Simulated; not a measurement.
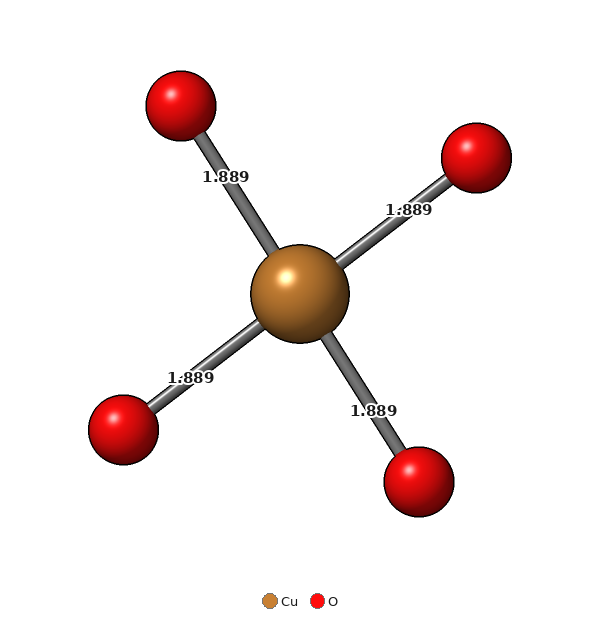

The surroundings of site Cu1 (at 0.750, 0.250, 0.000) in CuO, with bond lengths in Å.

The cell is taken from the geometry relaxed at fixed volume with the program, DFT PBE, scalar-relativistic, plane waves, PAW.

```
CELL_PARAMETERS angstrom
3.91154 0.00000 0.00000
0.00000 3.92323 0.00000
0.00000 0.00000 5.13696
ATOMIC_POSITIONS crystal
Cu 0.75000 0.25000 0.00000
Cu 0.25000 0.25000 0.50000
O 0.00000 0.50000 0.25000
O 0.00000 0.50000 0.75000
Cu 0.25000 0.75000 0.00000
Cu 0.75000 0.75000 0.50000
O 0.50000 0.00000 0.25000
O 0.50000 0.00000 0.75000
```

Bond valence s = exp((R0 − d)/b), R0 fitted to published crystal structures with b = 0.37 Å; R0 in Å: Cu2+–O 1.664.

**Calculate the bond-valence sum of Cu1 from the bonds drawn.**

4 × 0.544 = 2.18 v.u., against a formal valence of 2: overbonded (bonds short for this ion) by 0.18.

**And over the whole structure?**

```csv
site,"x, y, z",formal valence,bond-valence sum,difference
Cu1,"0.750, 0.250, 0.000",+2,2.27,0.27
O1,"0.000, 0.500, 0.250",−2,2.27,0.27
```

These sums include all anions within 5 Å. The global instability index (root mean square of the differences over all atoms) is 0.27 v.u.: above 0.2, which by the usual rule of thumb marks a strained structure, or a parameter that doesn't suit the bond. Cells relaxed with PBE tend to have slightly long bonds, which would lower such sums; a cell held at other lengths needn't follow.

Timing: the PBE fixed-volume relaxation behind this (4 atoms in its input) took 54 s of wall time on one thread of Intel Xeon 6975P-C (Granite Rapids). The command was `dft run input.yaml --threads 1 --pin off --max-ram 2560MiB --backend cpu --events-out ev --progress --plain --runs-dir out`. The host was shared, and the program was a development build.
